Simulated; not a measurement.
System: rocksalt BaTe, space group Fm-3m (No. 225), 2 atoms in the primitive cell, in a cell relaxed beforehand; cubic a = 6.943 Å. Here all lengths are changed by ±0.5 %, and the atoms are carried along without relaxing. Level of theory: PBEsol, built-in PAW set, spin-orbit coupling, no magnetisation, 6×6×6 k mesh, 420 eV cutoff, fixed occupations.

Unstrained, the conduction levels that are followed lie 1.19 eV (X) and 3.78 eV (L) above the valence top at Γ.

> How will the band edges respond?

For each 1 % of strain: +69 meV at X and −32 meV at L. Over dlnV = 3 % that gives deformation potentials of +2.3 eV at X and −1.1 eV at L, against the valence top.

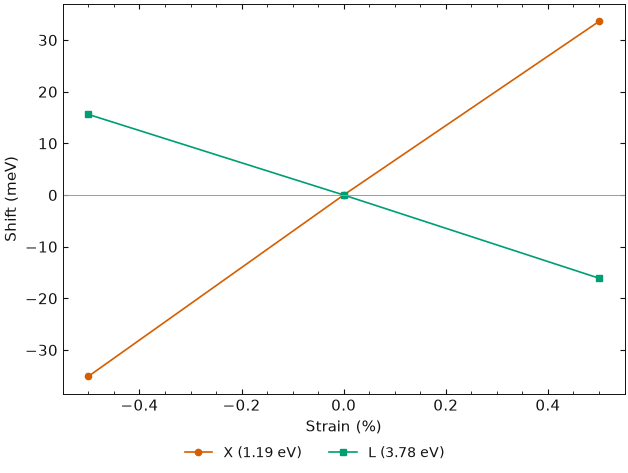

Shifts of the lowest conduction level at the points named, against the centre of the valence top at Γ (unstrained energies in the legend). The lowest empty level at Γ is degenerate or close to the next one, and isn't followed.

The PAW data sets were made with another functional. LDA, GGA and most meta-GGA functionals understate gaps.

Timing: 3 timed runs behind this (inputs of 2 atoms) took 19 s of wall time each, on one thread of Arm Neoverse V1. Launch command: `dft run input.yaml --threads 1 --pin off --max-ram 3072MiB --backend cpu --events-out ev --progress --plain --runs-dir out`. The hosts were shared, so the times are rough. The program was a development build.
